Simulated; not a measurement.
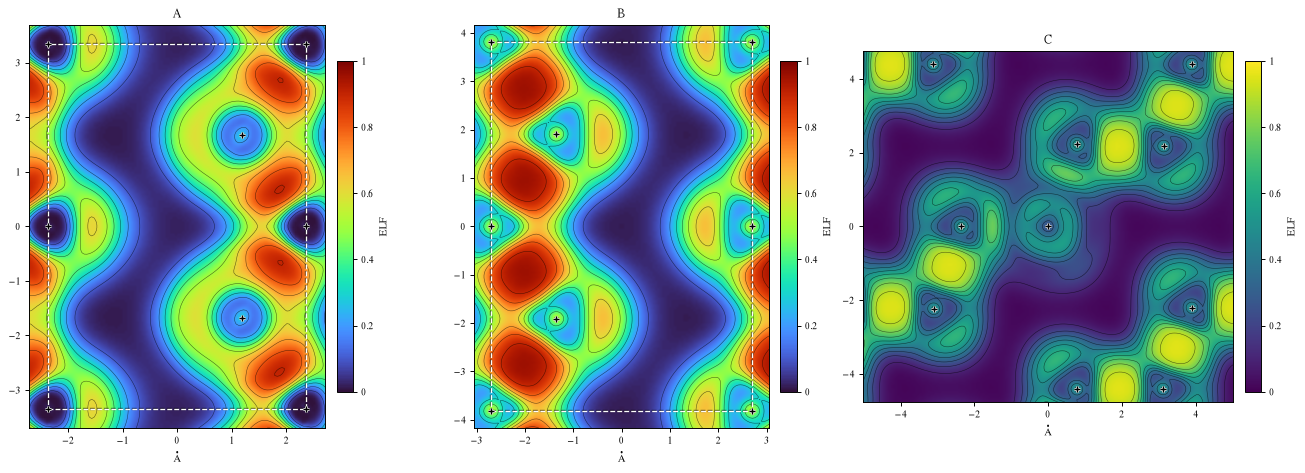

The electron localisation function of 3 systems, each on a plane through atoms (crosses mark nuclei in the plane).

The calculation used DFT LDA, scalar-relativistic, plane waves, PAW.

System 1: Si31Pd (cell charge +2, with a compensating background) (cell with a defect), the (011̄) plane of the calculation cell. 

```
Pd Si
1.0
    -5.40194   -5.40194    5.40194
     5.40194   -5.40194   -5.40194
     5.40194    5.40194    5.40194
Pd Si
1 31
Direct
  0.25064 0.75150 0.75084
  0.00340 0.75126 0.00341
  0.50319 0.50423 0.75069
  0.25040 0.50423 0.00343
  0.99761 0.49844 0.25084
  0.75045 0.75129 0.25069
  0.50320 0.75127 0.50366
  0.00337 0.00400 0.75065
  0.75043 0.25127 0.75069
  0.49745 0.25114 0.99769
  0.25049 0.25129 0.25069
  0.99765 0.25149 0.49789
  0.75057 0.49845 0.49786
  0.75031 0.99829 0.99773
  0.49745 0.99826 0.25055
  0.25037 0.00402 0.50362
  0.25038 0.75124 0.49758
  0.99739 0.75121 0.75062
  0.50085 0.50125 0.50067
  0.25041 0.49827 0.75066
  0.00038 0.50123 0.00109
  0.75089 0.75124 0.00072
  0.50047 0.75122 0.25113
  0.00037 0.00171 0.50064
  0.74998 0.25082 0.50029
  0.50044 0.25169 0.75062
  0.25039 0.25170 0.00068
  0.00008 0.25082 0.25023
  0.74998 0.50089 0.25023
  0.75088 0.00132 0.75068
  0.50375 0.00460 0.00401
  0.25041 0.00131 0.25111
```

System 2: Si, the (011) plane of the conventional cell. Space group Fd-3m; a cell that goes back to a database of computed crystals (as listed there, or changed since), not necessarily the ambient phase.

```
CELL_PARAMETERS angstrom
5.40194 0.00000 0.00000
0.00000 5.40194 0.00000
0.00000 0.00000 5.40194
ATOMIC_POSITIONS crystal
Si 0.25000 0.25000 0.25000
Si 0.75000 0.75000 0.25000
Si 0.75000 0.25000 0.75000
Si 0.25000 0.75000 0.75000
Si 0.00000 0.00000 0.00000
Si 0.50000 0.50000 0.00000
Si 0.50000 0.00000 0.50000
Si 0.00000 0.50000 0.50000
```

System 3: BAs, the (110) plane of the conventional cell. Space group F-43m.

```
B As
1.0
     4.73185    0.00000    0.00000
     0.00000    0.00000   -4.73185
     0.00000    4.73185    0.00000
B As
4 4
Direct
  0.50000 0.50000 0.00000
  0.00000 0.50000 0.50000
  0.00000 0.00000 0.00000
  0.50000 0.00000 0.50000
  0.75000 0.75000 0.25000
  0.25000 0.75000 0.75000
  0.25000 0.25000 0.25000
  0.75000 0.25000 0.75000
```

Which map belongs to which system?

Answer. Panel A is system 3, BAs: the plane holds B and As. B–As (2.05 Å): the ELF peaks at about 0.90 between the atoms (a shared electron pair). Panel B is system 2, Si: the plane holds Si. Si–Si (2.34 Å): the ELF peaks at about 0.95 between the atoms (a shared electron pair). Panel C is system 1, Si31Pd: the plane holds Pd and Si. Si–Si (2.34 Å): the ELF peaks at about 0.95 between the atoms, as expected for localised, covalent bonding.

Wall-clock times: LDA cell relaxation (2 runs, 2 atoms), 3.2 to 22 s each on 1 to 4 threads; LDA relaxation (32 atoms), 3.8 min on 4 threads. They ran on Intel Xeon at 2.1 GHz (Emerald Rapids) or Intel Xeon at 2.5 GHz (Skylake/Cascade Lake). Launch command of the longest: `dft run input.yaml --threads 4 --pin off --max-ram 8192MiB --backend cpu --events-out ev --progress --plain --runs-dir out`. The times give a sense of scale, and aren't a controlled comparison. The hosts were shared, and the program was a development build.
